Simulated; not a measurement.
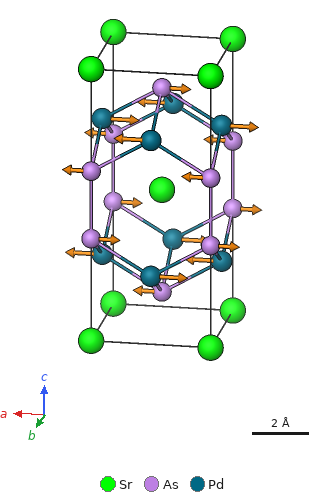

The lowest optical mode of solid SrAs2Pd2, space group I4/mmm (No. 139), at the zone centre. The orange arrows are the displacements of the atoms (eigenvector over the root of the mass), of arbitrary overall length and sign. Style: ball-and-stick. Shown: the conventional cell (2 times the calculation's cell), from a free direction. Lengths and directions refer to the drawn axes. Only the shorter bonds are drawn.

Method: DFT PBEsol, scalar-relativistic, plane waves, PAW.

Input
```yaml
crystal:
  lattice:
    - [-2.1765508933, 2.1765508933, 5.1197804652]
    - [2.1765508933, -2.1765508933, 5.1197804652]
    - [2.1765508933, 2.1765508933, -5.1197804652]
  atoms:
    - { symbol: Sr, position: [0.0, 0.0, 0.0] }
    - { symbol: As, position: [0.6242632893, 0.6242632893, 0.0] }
    - { symbol: As, position: [0.3757367107, 0.3757367107, 0.0] }
    - { symbol: Pd, position: [0.75, 0.25, 0.5] }
    - { symbol: Pd, position: [0.25, 0.75, 0.5] }
basis:
  ecutwfc: 420
kpoints:
  mp_grid: { grid: [12, 12, 12] }
hamiltonian:
  xc: pbesol
scf:
  occupations: { method: fermi_dirac, width: 0.15 }
output:
  eigenvalues: true
phonons:
  method: dfpt
  eigenvectors: true
```

Launched with:
```bash
dft run input.yaml --threads 2 --pin off --max-ram 7168MiB --backend cpu --events-out ev --progress --plain --runs-dir out
```

The frequencies depend somewhat on the k-mesh and the smearing.

Is the structure stable against all modes at this point?

Answer. Yes: this softest mode has a real frequency, and so have all others here. That speaks for this wave vector alone: the rest of the zone isn't judged here. This is the E_g mode (doubly degenerate; one member of the set is drawn) at 33 cm⁻¹, the lowest optical level, Raman-active by symmetry. The Sr atoms stay at rest; atoms of one kind move against one another, with no net shift of any sublattice; the kinetic energy is shared as Pd 72 %, As 28 %.

The PBEsol phonon run behind this needed 8.5 min (wall time) on 2 threads of Intel Xeon Platinum 8375C (Ice Lake), with a peak memory of 3.6 GiB. The host was shared, so the time is rough. The program was a development build.
